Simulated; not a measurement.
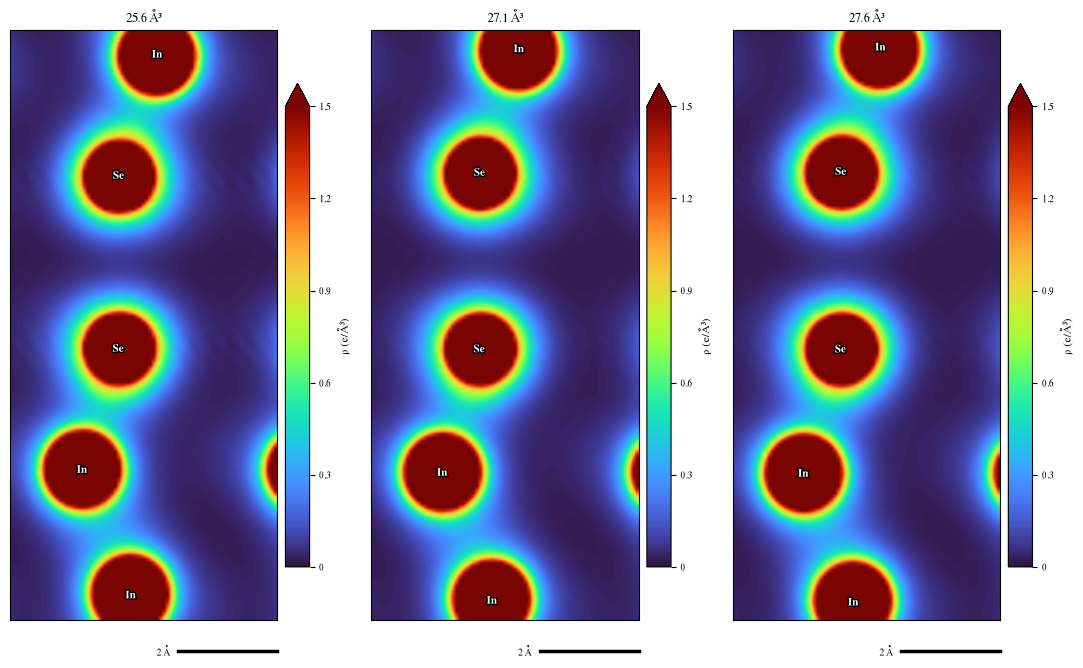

InSe. The valence electron density of cells scaled evenly to different volumes (given per atom above each panel), on the (11̄0) plane of each (indices in the axes of the cell below), at one length scale and on one colour scale.

Method: DFT, PBEsol, PAW with the program's default frozen-core files, scalar-relativistic.

The largest cell:

```
In Se
1.0
     5.98299   -2.09530    0.00000
     5.98299    2.09530    0.00000
    -1.63078    0.00000    4.40846
In Se
2 2
Direct
  0.88400 0.88400 0.00500
  0.11600 0.11600 0.99500
  0.66000 0.66000 0.64200
  0.34000 0.34000 0.35800
```

| volume (Å³/atom) | In–Se contact in the plane (Å) | ρ at its midpoint (e/Å³) | pressure (GPa) | gap on the mesh (eV) | 
| --- | --- | --- | --- | --- |
| 25.55 | 2.563 | 0.462 | 1.1 | 0.94 | 
| 26.59 | 2.598 | ? | ? | ? | 
| 27.11 | 2.614 | 0.426 | −2.2 | 0.80 | 
| 27.63 | 2.631 | 0.415 | −3.1 | 0.76 | 

> What values belong in the row with question marks?

Over the known rows ln ρ falls by 1.58 per Å of In–Se distance (a least-squares line), which gives 0.437 e/Å³ at 2.598 Å; the calculation gives 0.438 e/Å³. For the pressure, a straight line in volume between the neighbouring rows gives −1.1 GPa; the calculation gives −1.3. For the gap on the mesh, a straight line in volume between the neighbouring rows gives 0.85 eV; the calculation gives 0.85.

Run times: 4 timed runs behind this (inputs of 4 atoms) needed 22 to 25 s of wall time each, on one thread of Arm Neoverse V2. Launch command: `dft run input.yaml --threads 1 --pin off --max-ram 6144MiB --backend cpu --events-out ev --progress --plain --runs-dir out`. The hosts were shared, so the times are rough. The program was a development build.
